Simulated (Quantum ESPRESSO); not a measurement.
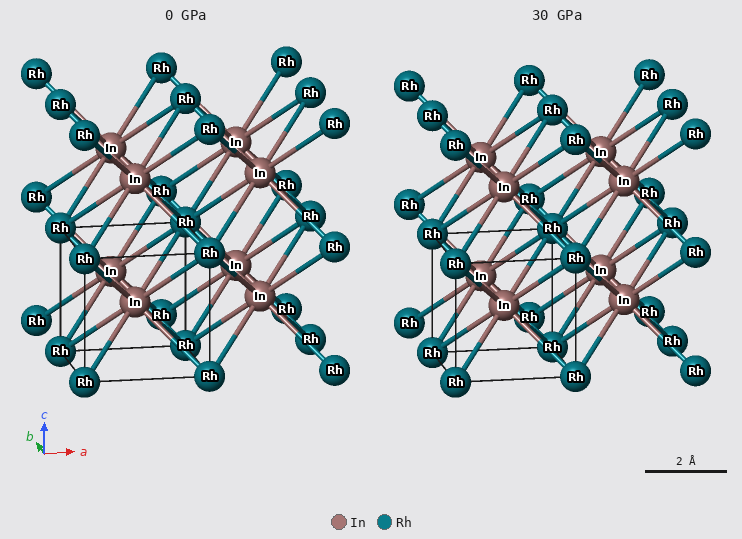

Crystalline InRh (set up in Pm-3m), relaxed (cell and atoms) at several target pressures. The picture shows the first and the last member. A ball-and-stick model of the cell of the calculation, repeated 2 × 2 × 2 with one cell outlined, seen slightly off an axis.

Computed with Quantum ESPRESSO 7.5: PBEsol, GBRV 1.5 PBEsol. (plane-wave cutoff 870.8 eV; k-point mesh 8 × 8 × 8; occupations fermi-dirac; smearing width 0.05 eV; no spin polarisation)

```json
{"pressure (GPa)": "0", "volume (Å³/atom)": "16.063", "a (Å)": "3.179"}
{"pressure (GPa)": "2", "volume (Å³/atom)": "15.888", "a (Å)": "3.167"}
{"pressure (GPa)": "5", "volume (Å³/atom)": "15.645", "a (Å)": "3.151"}
{"pressure (GPa)": "10", "volume (Å³/atom)": "?", "a (Å)": "?"}
{"pressure (GPa)": "20", "volume (Å³/atom)": "14.688", "a (Å)": "3.086"}
{"pressure (GPa)": "30", "volume (Å³/atom)": "14.203", "a (Å)": "3.051"}
```

Fill in the missing row.

Answer. Murnaghan's form V = V₀(1 + B′P/B₀)^(−1/B′), with V₀ = 16.063 Å³ from the row at zero pressure, fits the other rows with B₀ = 178 GPa and B′ = 4.86 (largest miss 0.002 Å³). At 10 GPa it gives 16.063 × (1 + 4.86 × 10/178)^(−1/4.86) = 15.285 Å³ per atom. The calculation gives 15.285 Å³/atom (a = 3.127 Å). The estimate is right to the digits shown. From the first member to the last: In–Rh 2.753 → 2.642 Å.

The whole series:

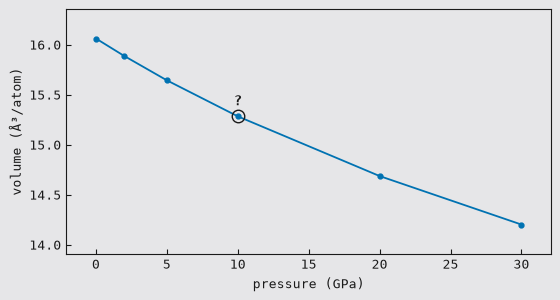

Each member starts from this one structure; whether another phase lies lower wasn't checked.

Run times: 6 timed runs behind this (PBEsol cell relaxation; inputs of 2 atoms) took 64 to 92 s of wall time each (median 75 s), on 2 MPI ranks of Intel Xeon Platinum 8259CL (Skylake/Cascade Lake). Launch command: `OMP_NUM_THREADS=1 mpirun -n 2 pw.x -nk 2 -in pw.in > pw.out`. The hosts were shared, so the times are rough.
